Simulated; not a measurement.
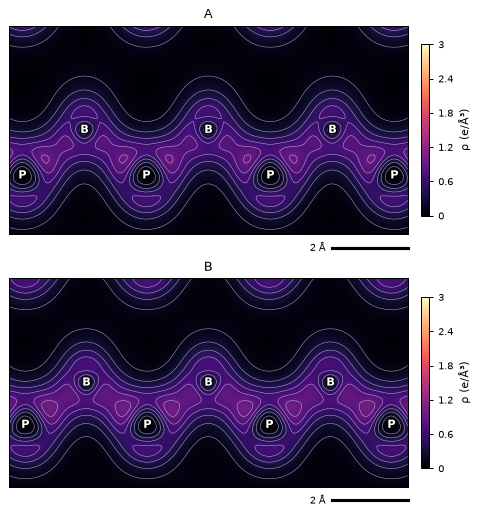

BP. The valence charge density (pseudo) of two cells that differ in size and shape, on the (11̄0) plane of each (indices in the axes of the calculation cell), at one length scale and on one colour scale: A has 12.7 Å³ an atom and B 11.4.

The calculation used DFT PBE, scalar-relativistic, plane waves, PAW.

Q: What does the compression do to the bonding and the properties?

A: From the larger cell to the smaller, the shortest B–P contact goes from 2.02 to 1.95 Å, and the density at its midpoint from 0.82 to 0.91 e/Å³; the pressure goes from −11 to 4.6 GPa.

Cost: of two timed runs behind this (PBE single point), the shorter took 5.9 s of wall time and the longer 6.8 s, on one thread of AMD EPYC 7R43 (Zen 3). Shared hosts; development build.
